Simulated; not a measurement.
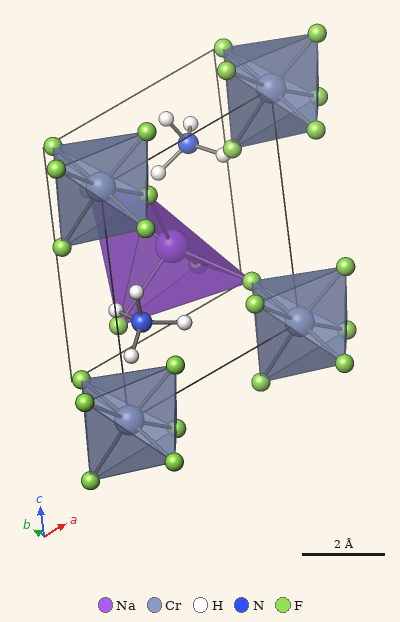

Figure 1. The starting structure (polyhedral view of the cell of the calculation, set on other vectors, seen slightly off an axis; polyhedra are completed across the faces of the cell).

## Run report: NaCrH$_{8}$N$_{2}$F$_{6}$, molecular dynamics (part 1 of 5)

- system: NaCrH$_{8}$N$_{2}$F$_{6}$ (18 atoms in the cell)
- method: DFT LDA, scalar-relativistic, plane waves, PAW, spin-polarised

The structure derives from a Materials Project entry. It belongs to a series of runs on one base structure; here: dynamics from the last frame of the run before.

What the program printed:
```
Warning: md: disabling space-group detection — thermal motion breaks the input geometry's symmetry, so no spatial operation reduces the k-mesh or symmetrises the density; time reversal is kept, so that k and −k are solved as one point where they differ and the mesh holds both, and exact exchange and, on two spinor components, a DFT+U term hold to it where the run has them: on two components no moment then forms, and a state that bears one, which a typed moment (crystal.atoms[].spin; refused beside efield: under a hybrid functional) reaches, can lie lower, under hf by electronvolts; crystal.symmetry.detect: false (a key that needs symmetry detection or time reversal refuses this as the deck is read) with time_reversal: false beside it drops time reversal too
Engine: dft, x86_64-unknown-linux-gnu
Pseudopotentials: kind: paw
Pseudopotential: Na, paw, valence charge 9, recommended cutoff 420 eV (normal), Na.paw
Pseudopotential: Cr, paw, valence charge 14, recommended cutoff 420 eV (normal), Cr.paw
Pseudopotential: H, paw, valence charge 1, recommended cutoff 420 eV (normal), H.paw
Pseudopotential: N, paw, valence charge 5, recommended cutoff 420 eV (normal), N.paw
Pseudopotential: F, paw, valence charge 7, recommended cutoff 420 eV (normal), F.paw
Functional definition: SPW92
  exchange = slater_x
  correlation = pw_c
Crystal: 18 atoms, lattice volume = 165.910 Å³
Basis set: ecut = 420 eV, 3287 PW (Γ)
Bands: 61, of which v1, the nominal top of the filled ones, is band 42 counted from 1 (41 counted from 0)
Symmetry: 1 space group operations
k-points: 8
Non-local potential: Na, projectors of the file, l = 0: 3, l = 1: 2, l = 2: 1
Non-local potential: Cr, projectors of the file, l = 0: 3, l = 1: 2, l = 2: 3, l = 3: 1
Non-local potential: H, projectors of the file, l = 0: 2, l = 1: 1
Non-local potential: N, projectors of the file, l = 0: 2, l = 1: 2, l = 2: 1
Non-local potential: F, projectors of the file, l = 0: 2, l = 1: 2, l = 2: 1
PAW form: soft (Blöchl's): semilocal exchange-correlation on the pseudo side does not see the compensation charge
PAW frozen core: Na, regenerated for the run's functional, and the local potential with it (the file was generated under x = pbe(κ = 0.804, μ = 0.2195149727645171), c = pbe(β = 0.06672455060314922))
PAW frozen core: Cr, regenerated for the run's functional, and the local potential with it (the file was generated under x = pbe(κ = 0.804, μ = 0.2195149727645171), c = pbe(β = 0.06672455060314922))
PAW frozen core: N, regenerated for the run's functional, and the local potential with it (the file was generated under x = pbe(κ = 0.804, μ = 0.2195149727645171), c = pbe(β = 0.06672455060314922))
PAW frozen core: F, regenerated for the run's functional, and the local potential with it (the file was generated under x = pbe(κ = 0.804, μ = 0.2195149727645171), c = pbe(β = 0.06672455060314922))
PAW one-centre angular grid: Na, 110 points (default); XC on 64 Gauss nodes
PAW one-centre angular grid: Cr, 590 points (default); XC on 64 Gauss nodes
PAW one-centre angular grid: H, 110 points (default); XC on 64 Gauss nodes
PAW one-centre angular grid: N, 110 points (default); XC on 64 Gauss nodes
PAW one-centre angular grid: F, 110 points (default); XC on 64 Gauss nodes
Starting moments: Σ|m| = 1.5 μB on 1 of 18 sites
Initial wavefunctions: pseudopotential atomic-orbital guess
Functional: x = slater, c = lda
SCF iter   1: F=—  HF=-10450.254988 eV  |F-HF|=—  |Δ(HF+E_count)|=         —  Δρ=1.25e-1 (↑1.25e-1 ↓1.15e-1)  dr2=9.55e1  dr2_m=7.91e-1  M=2.944 μB ∫|m|=3.016 μB  β_m=1.00  ethr=3.10e-3  ⟨swp⟩=6.1  Hψ=3939  notcnv=0  defer=14
preconditioner: auto → Resta (q_TF=auto, 2.431 Å⁻¹)  ε∞=3.3  [insulator: Δε(μ)=0.267 eV  Ē_g=15.489 eV  σ=0.050 eV  W_gap=0.87  n_scr=50 (ndim 8)  ℏωp=23.6 eV  f_vac=0.048  D(μ)=1.11/eV (n_scr^D=0)  ε∞_Penn≈3.3]
spin=Collinear: Resta preconditioning applied to the charge; magnetization (m = ρ↑ − ρ↓) channel mixes plain (no charge-response kernel on spin).
SCF iter   2: F=—  HF=-10437.379909 eV  |F-HF|=—  |Δ(HF+E_count)|=    1.29e1  Δρ=6.06e-2 (↑4.18e-2 ↓6.06e-2)  dr2=1.57e1  dr2_m=5.87e-1  M=2.750 μB ∫|m|=2.787 μB  β_m=1.00  ethr=3.10e-3  ⟨swp⟩=4.0  Hψ=2219  notcnv=0  defer=178
SCF iter   3: F=—  HF=-10434.722635 eV  |F-HF|=—  |Δ(HF+E_count)|=    2.66e0  Δρ=2.79e-2 (↑2.54e-2 ↓2.79e-2)  dr2=3.55e0  dr2_m=1.97e-1  M=3.000 μB ∫|m|=3.079 μB  β_m=1.00  ethr=3.10e-3  ⟨swp⟩=3.0  Hψ=2021  notcnv=0  defer=150
SCF iter   4: F=—  HF=-10433.821750 eV  |F-HF|=—  |Δ(HF+E_count)|=   9.01e-1  Δρ=1.33e-2 (↑1.33e-2 ↓1.21e-2)  dr2=7.56e-1  dr2_m=7.61e-3  M=3.000 μB ∫|m|=3.115 μB  β_m=1.00  ethr=3.10e-3  ⟨swp⟩=2.6  Hψ=1755  notcnv=0  defer=167
SCF iter   5: F=—  HF=-10433.720525 eV  |F-HF|=—  |Δ(HF+E_count)|=   1.01e-1  Δρ=4.90e-3 (↑4.87e-3 ↓4.90e-3)  dr2=1.34e-1  dr2_m=3.65e-4  M=3.000 μB ∫|m|=3.110 μB  β_m=0.30  ethr=9.11e-4  ⟨swp⟩=2.5  Hψ=1365  notcnv=0  defer=169
Mixer restart at iter 5: flushing history
spin-set hold released at iteration 5 (site moments contracting): the magnetisation degrees of freedom join the quasi-Newton model from the next iteration; the mixer history was flushed
SCF iter   6: F=—  HF=-10433.772107 eV  |F-HF|=—  |Δ(HF+E_count)|=   5.16e-2  Δρ=3.14e-3 (↑3.06e-3 ↓3.14e-3)  dr2=6.87e-2  dr2_m=4.89e-4  M=3.000 μB ∫|m|=3.113 μB  β_m=0.65  ethr=1.62e-4  ⟨swp⟩=2.0  Hψ=915  notcnv=0  defer=169
SCF iter   7: F=—  HF=-10433.826293 eV  |F-HF|=—  |Δ(HF+E_count)|=   5.42e-2  Δρ=2.03e-3 (↑1.78e-3 ↓2.03e-3)  dr2=2.14e-2  dr2_m=8.87e-5  M=3.000 μB ∫|m|=3.120 μB  β_m=0.59  ethr=8.28e-5  ⟨swp⟩=2.1  Hψ=1616  notcnv=0  defer=169
SCF iter   8: F=—  HF=-10433.821920 eV  |F-HF|=—  |Δ(HF+E_count)|=   4.37e-3  Δρ=8.16e-4 (↑8.16e-4 ↓4.47e-4)  dr2=2.89e-3  dr2_m=1.35e-4  M=3.000 μB ∫|m|=3.124 μB  β_m=0.64  ethr=2.57e-5  ⟨swp⟩=2.1  Hψ=1451  notcnv=0  defer=169
SCF iter   9: F=—  HF=-10433.821603 eV  |F-HF|=—  |Δ(HF+E_count)|=   3.17e-4  Δρ=2.71e-4 (↑2.49e-4 ↓2.71e-4)  dr2=6.59e-4  dr2_m=1.48e-6  M=3.000 μB ∫|m|=3.124 μB  β_m=0.70  ethr=3.48e-6  ⟨swp⟩=2.2  Hψ=1525  notcnv=0  defer=165
SCF iter  10: F=—  HF=-10433.821544 eV  |F-HF|=—  |Δ(HF+E_count)|=   5.88e-5  Δρ=1.04e-4 (↑1.04e-4 ↓9.56e-5)  dr2=6.72e-5  dr2_m=1.28e-6  M=3.000 μB ∫|m|=3.124 μB  β_m=0.71  ethr=7.94e-7  ⟨swp⟩=2.5  Hψ=1373  notcnv=0  defer=165
SCF iter  11: F=—  HF=-10433.821677 eV  |F-HF|=—  |Δ(HF+E_count)|=   1.33e-4  Δρ=6.84e-5 (↑6.84e-5 ↓6.12e-5)  dr2=1.70e-5  dr2_m=8.02e-7  M=3.000 μB ∫|m|=3.124 μB  β_m=0.67  ethr=8.10e-8  ⟨swp⟩=2.0  Hψ=1451  notcnv=0  defer=165
SCF iter  12: F=—  HF=-10433.821674 eV  |F-HF|=—  |Δ(HF+E_count)|=   3.04e-6  Δρ=1.77e-5 (↑1.77e-5 ↓1.48e-5)  dr2=1.40e-6  dr2_m=1.08e-7  M=3.000 μB ∫|m|=3.124 μB  β_m=0.75  ethr=2.05e-8  ⟨swp⟩=2.0  Hψ=1278  notcnv=0  defer=165
SCF iter  13: F=—  HF=-10433.821674 eV  |F-HF|=—  |Δ(HF+E_count)|=   7.24e-8  Δρ=5.23e-6 (↑5.23e-6 ↓4.46e-6)  dr2=1.28e-7  dr2_m=2.23e-9  M=3.000 μB ∫|m|=3.124 μB  β_m=0.76  ethr=1.69e-9  ⟨swp⟩=2.0  Hψ=1267  notcnv=0  defer=165
SCF iter  14: F=-10433.821674 eV  HF=-10433.821674 eV  |F-HF|=1.75e-8  |Δ(HF+E_count)|=   9.43e-9  Δρ=2.81e-6 (↑2.81e-6 ↓2.80e-6)  dr2=3.78e-8  dr2_m=3.56e-10  M=3.000 μB ∫|m|=3.124 μB  ethr=1.20e-10  ⟨swp⟩=4.0  Hψ=2634  notcnv=0
SCF 1 converged in 14 iterations: F = -10433.821674 eV  dr2 = 3.78e-8
  greatest PAW one-centre occupation: 1.000 electrons in one spin orbital (limit 2), on the Cr atom at site 1 (counted from 0), in its partial waves of l = 0
md step     0: t =     0.00 fs  T =  1120.0 K  F+E_penalty+E_count = -10433.82167408 eV  E_kin = 2.461110 eV  conserved = -10431.36056370 eV  (14 SCF iters)
Initial density: handed on by an earlier stage of this run
Starting moments: Σ|m| = 1.5 μB on 1 of 18 sites; this step starts from the density that it was given
Initial wavefunctions: those handed on with the density
iter 1 solved again at ethr=9.84e-6 eV; its pass at ethr=3.10e-3 eV (dr2=8.16e-3 eV) is discarded
[...]
preconditioner: auto → Resta (q_TF=auto, 2.431 Å⁻¹)  ε∞=2.9  [insulator: Δε(μ)=1.876 eV  Ē_g=17.654 eV  σ=0.050 eV  W_gap=1.00  n_scr=50 (ndim 8)  ℏωp=24.6 eV  f_vac=0.178  D(μ)=0.00/eV (n_scr^D=0)  ε∞_Penn≈2.9]
spin=Collinear: Resta preconditioning applied to the charge; magnetization (m = ρ↑ − ρ↓) channel mixes plain (no charge-response kernel on spin).
md step     1: t =     0.50 fs  T =  1118.2 K  F+E_penalty+E_count = -10433.81814004 eV  E_kin = 2.457141 eV  conserved = -10431.36099917 eV  (8 SCF iters)
[... from here on the SCF iterations and repeated set-up lines of each step are left out, up to the last step ...]
md step     2: t =     1.00 fs  T =  1104.9 K  F+E_penalty+E_count = -10433.78896439 eV  E_kin = 2.428031 eV  conserved = -10431.36093380 eV  (8 SCF iters)
md step     3: t =     1.50 fs  T =  1081.3 K  F+E_penalty+E_count = -10433.73629764 eV  E_kin = 2.376028 eV  conserved = -10431.36026976 eV  (8 SCF iters)
md step     4: t =     2.00 fs  T =  1052.1 K  F+E_penalty+E_count = -10433.67109274 eV  E_kin = 2.311812 eV  conserved = -10431.35928079 eV  (8 SCF iters)
md step     5: t =     2.50 fs  T =  1024.1 K  F+E_penalty+E_count = -10433.60883729 eV  E_kin = 2.250374 eV  conserved = -10431.35846347 eV  (8 SCF iters)
md step     6: t =     3.00 fs  T =  1003.0 K  F+E_penalty+E_count = -10433.56215577 eV  E_kin = 2.203969 eV  conserved = -10431.35818633 eV  (8 SCF iters)
md step     7: t =     3.50 fs  T =   990.6 K  F+E_penalty+E_count = -10433.53527833 eV  E_kin = 2.176781 eV  conserved = -10431.35849748 eV  (7 SCF iters)
md step     8: t =     4.00 fs  T =   984.8 K  F+E_penalty+E_count = -10433.52320448 eV  E_kin = 2.163988 eV  conserved = -10431.35921668 eV  (8 SCF iters)
md step     9: t =     4.50 fs  T =   980.4 K  F+E_penalty+E_count = -10433.51449058 eV  E_kin = 2.154428 eV  conserved = -10431.36006283 eV  (8 SCF iters)
md step    10: t =     5.00 fs  T =   971.7 K  F+E_penalty+E_count = -10433.49582623 eV  E_kin = 2.135150 eV  conserved = -10431.36067656 eV  (8 SCF iters)
md step    11: t =     5.50 fs  T =   954.3 K  F+E_penalty+E_count = -10433.45772470 eV  E_kin = 2.097034 eV  conserved = -10431.36069030 eV  (8 SCF iters)
md step    12: t =     6.00 fs  T =   928.4 K  F+E_penalty+E_count = -10433.40001238 eV  E_kin = 2.040060 eV  conserved = -10431.35995244 eV  (8 SCF iters)
md step    13: t =     6.50 fs  T =   898.8 K  F+E_penalty+E_count = -10433.33383674 eV  E_kin = 1.975084 eV  conserved = -10431.35875295 eV  (8 SCF iters)
md step    14: t =     7.00 fs  T =   873.5 K  F+E_penalty+E_count = -10433.27713277 eV  E_kin = 1.919367 eV  conserved = -10431.35776559 eV  (8 SCF iters)
md step    15: t =     7.50 fs  T =   858.8 K  F+E_penalty+E_count = -10433.24469013 eV  E_kin = 1.887097 eV  conserved = -10431.35759319 eV  (8 SCF iters)
md step    16: t =     8.00 fs  T =   856.1 K  F+E_penalty+E_count = -10433.23944513 eV  E_kin = 1.881189 eV  conserved = -10431.35825630 eV  (8 SCF iters)
md step    17: t =     8.50 fs  T =   861.5 K  F+E_penalty+E_count = -10433.25215328 eV  E_kin = 1.892977 eV  conserved = -10431.35917663 eV  (8 SCF iters)
md step    18: t =     9.00 fs  T =   869.1 K  F+E_penalty+E_count = -10433.26958455 eV  E_kin = 1.909859 eV  conserved = -10431.35972510 eV  (8 SCF iters)
md step    19: t =     9.50 fs  T =   875.5 K  F+E_penalty+E_count = -10433.28353713 eV  E_kin = 1.923770 eV  conserved = -10431.35976673 eV  (8 SCF iters)
md step    20: t =    10.00 fs  T =   879.8 K  F+E_penalty+E_count = -10433.29299514 eV  E_kin = 1.933341 eV  conserved = -10431.35965463 eV  (7 SCF iters)
md step    21: t =    10.50 fs  T =   882.7 K  F+E_penalty+E_count = -10433.29940023 eV  E_kin = 1.939665 eV  conserved = -10431.35973537 eV  (8 SCF iters)
md step    22: t =    11.00 fs  T =   883.7 K  F+E_penalty+E_count = -10433.30185889 eV  E_kin = 1.941917 eV  conserved = -10431.35994157 eV  (8 SCF iters)
md step    23: t =    11.50 fs  T =   882.0 K  F+E_penalty+E_count = -10433.29794870 eV  E_kin = 1.938029 eV  conserved = -10431.35991950 eV  (8 SCF iters)
md step    24: t =    12.00 fs  T =   877.9 K  F+E_penalty+E_count = -10433.28848378 eV  E_kin = 1.929016 eV  conserved = -10431.35946809 eV  (8 SCF iters)
md step    25: t =    12.50 fs  T =   874.4 K  F+E_penalty+E_count = -10433.28022195 eV  E_kin = 1.921473 eV  conserved = -10431.35874903 eV  (8 SCF iters)
md step    26: t =    13.00 fs  T =   876.2 K  F+E_penalty+E_count = -10433.28344606 eV  E_kin = 1.925303 eV  conserved = -10431.35814327 eV  (8 SCF iters)
md step    27: t =    13.50 fs  T =   886.6 K  F+E_penalty+E_count = -10433.30629795 eV  E_kin = 1.948263 eV  conserved = -10431.35803512 eV  (8 SCF iters)
md step    28: t =    14.00 fs  T =   905.8 K  F+E_penalty+E_count = -10433.34911214 eV  E_kin = 1.990455 eV  conserved = -10431.35865682 eV  (8 SCF iters)
md step    29: t =    14.50 fs  T =   929.0 K  F+E_penalty+E_count = -10433.40131366 eV  E_kin = 2.041395 eV  conserved = -10431.35991850 eV  (8 SCF iters)
md step    30: t =    15.00 fs  T =   947.5 K  F+E_penalty+E_count = -10433.44329577 eV  E_kin = 2.081975 eV  conserved = -10431.36132037 eV  (8 SCF iters)
md step    31: t =    15.50 fs  T =   952.1 K  F+E_penalty+E_count = -10433.45422612 eV  E_kin = 2.092091 eV  conserved = -10431.36213517 eV  (8 SCF iters)
md step    32: t =    16.00 fs  T =   938.0 K  F+E_penalty+E_count = -10433.42291951 eV  E_kin = 2.061111 eV  conserved = -10431.36180854 eV  (8 SCF iters)
md step    33: t =    16.50 fs  T =   908.1 K  F+E_penalty+E_count = -10433.35582509 eV  E_kin = 1.995476 eV  conserved = -10431.36034919 eV  (8 SCF iters)
md step    34: t =    17.00 fs  T =   872.8 K  F+E_penalty+E_count = -10433.27637087 eV  E_kin = 1.917894 eV  conserved = -10431.35847720 eV  (8 SCF iters)
md step    35: t =    17.50 fs  T =   844.8 K  F+E_penalty+E_count = -10433.21376693 eV  E_kin = 1.856473 eV  conserved = -10431.35729390 eV  (8 SCF iters)
md step    36: t =    18.00 fs  T =   832.4 K  F+E_penalty+E_count = -10433.18655879 eV  E_kin = 1.829064 eV  conserved = -10431.35749454 eV  (8 SCF iters)
md step    37: t =    18.50 fs  T =   834.4 K  F+E_penalty+E_count = -10433.19241729 eV  E_kin = 1.833637 eV  conserved = -10431.35878049 eV  (8 SCF iters)
md step    38: t =    19.00 fs  T =   842.9 K  F+E_penalty+E_count = -10433.21237516 eV  E_kin = 1.852209 eV  conserved = -10431.36016572 eV  (8 SCF iters)
md step    39: t =    19.50 fs  T =   848.4 K  F+E_penalty+E_count = -10433.22518912 eV  E_kin = 1.864340 eV  conserved = -10431.36084887 eV  (8 SCF iters)
md step    40: t =    20.00 fs  T =   845.9 K  F+E_penalty+E_count = -10433.21949226 eV  E_kin = 1.858786 eV  conserved = -10431.36070630 eV  (8 SCF iters)
md step    41: t =    20.50 fs  T =   835.6 K  F+E_penalty+E_count = -10433.19632306 eV  E_kin = 1.836235 eV  conserved = -10431.36008789 eV  (8 SCF iters)
md step    42: t =    21.00 fs  T =   821.4 K  F+E_penalty+E_count = -10433.16443206 eV  E_kin = 1.805063 eV  conserved = -10431.35936857 eV  (8 SCF iters)
md step    43: t =    21.50 fs  T =   808.2 K  F+E_penalty+E_count = -10433.13465662 eV  E_kin = 1.775908 eV  conserved = -10431.35874820 eV  (8 SCF iters)
md step    44: t =    22.00 fs  T =   800.1 K  F+E_penalty+E_count = -10433.11653097 eV  E_kin = 1.758194 eV  conserved = -10431.35833651 eV  (8 SCF iters)
md step    45: t =    22.50 fs  T =   800.1 K  F+E_penalty+E_count = -10433.11633978 eV  E_kin = 1.758107 eV  conserved = -10431.35823286 eV  (8 SCF iters)
md step    46: t =    23.00 fs  T =   808.7 K  F+E_penalty+E_count = -10433.13561917 eV  E_kin = 1.777160 eV  conserved = -10431.35845956 eV  (8 SCF iters)
md step    47: t =    23.50 fs  T =   824.6 K  F+E_penalty+E_count = -10433.17089262 eV  E_kin = 1.811990 eV  conserved = -10431.35890245 eV  (8 SCF iters)
md step    48: t =    24.00 fs  T =   844.6 K  F+E_penalty+E_count = -10433.21534529 eV  E_kin = 1.855956 eV  conserved = -10431.35938937 eV  (8 SCF iters)
md step    49: t =    24.50 fs  T =   865.3 K  F+E_penalty+E_count = -10433.26134721 eV  E_kin = 1.901532 eV  conserved = -10431.35981502 eV  (8 SCF iters)
md step    50: t =    25.00 fs  T =   883.8 K  F+E_penalty+E_count = -10433.30212837 eV  E_kin = 1.941980 eV  conserved = -10431.36014860 eV  (8 SCF iters)
md step    51: t =    25.50 fs  T =   897.5 K  F+E_penalty+E_count = -10433.33250187 eV  E_kin = 1.972194 eV  conserved = -10431.36030835 eV  (8 SCF iters)
md step    52: t =    26.00 fs  T =   905.7 K  F+E_penalty+E_count = -10433.35028160 eV  E_kin = 1.990179 eV  conserved = -10431.36010276 eV  (8 SCF iters)
md step    53: t =    26.50 fs  T =   909.9 K  F+E_penalty+E_count = -10433.35896277 eV  E_kin = 1.999522 eV  conserved = -10431.35944085 eV  (8 SCF iters)
md step    54: t =    27.00 fs  T =   914.7 K  F+E_penalty+E_count = -10433.36861681 eV  E_kin = 2.009981 eV  conserved = -10431.35863585 eV  (8 SCF iters)
md step    55: t =    27.50 fs  T =   925.0 K  F+E_penalty+E_count = -10433.39101397 eV  E_kin = 2.032679 eV  conserved = -10431.35833523 eV  (8 SCF iters)
md step    56: t =    28.00 fs  T =   942.6 K  F+E_penalty+E_count = -10433.43030580 eV  E_kin = 2.071327 eV  conserved = -10431.35897848 eV  (8 SCF iters)
md step    57: t =    28.50 fs  T =   963.2 K  F+E_penalty+E_count = -10433.47691310 eV  E_kin = 2.116572 eV  conserved = -10431.36034121 eV  (8 SCF iters)
md step    58: t =    29.00 fs  T =   978.1 K  F+E_penalty+E_count = -10433.51087798 eV  E_kin = 2.149197 eV  conserved = -10431.36168082 eV  (8 SCF iters)
```

Timing: the LDA dynamics run behind this (18 atoms in its input) took 22 min (wall time) on one thread of AMD EPYC 7B13 (Zen 3), with a peak memory of 0.57 GiB. The command was `dft run input.yaml --threads 1 --pin off --max-ram 3072MiB --backend cpu --events-out ev --progress --plain --runs-dir out`. The host was shared, so the time is rough. The program was a development build.
